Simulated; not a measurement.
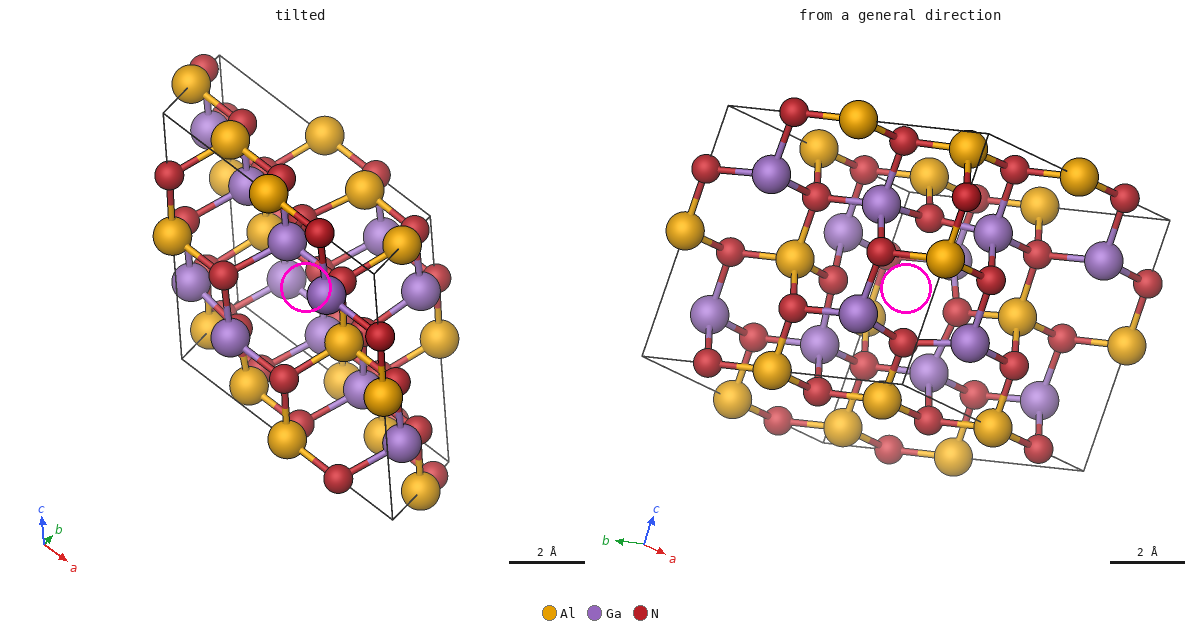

Shown here is a ball-and-stick view of the crystal, taken slightly off an axis and from a general direction. The edges of the supercell are marked. The host is AlGaN2, in a cell of 32 sites, and the cell is neutral. A ring marks the defect's site.

> How does this supercell depart from the perfect host?

An aluminium vacancy. Around the empty site lie four N at about 2.1 Å.

Calculation details: DFT PBE, scalar-relativistic, plane waves, PAW; plane waves up to 420 eV, 2×2×2 k-mesh, Gaussian smearing of 0.01 eV, collinear spins.

> Does the defect carry a magnetic moment?

Yes, a net moment of 3.0 μB per cell in this solution.

The atoms were relaxed in the host's cell with DFT PBE, scalar-relativistic, plane waves, PAW.

Timing: the PBE relaxation behind this (31 atoms in its input) took 73 s (wall time) on 4 threads of Intel Xeon at 2.5 GHz (Skylake/Cascade Lake), with a peak memory of 1.3 GiB. The machine was shared, and the program was a development build.
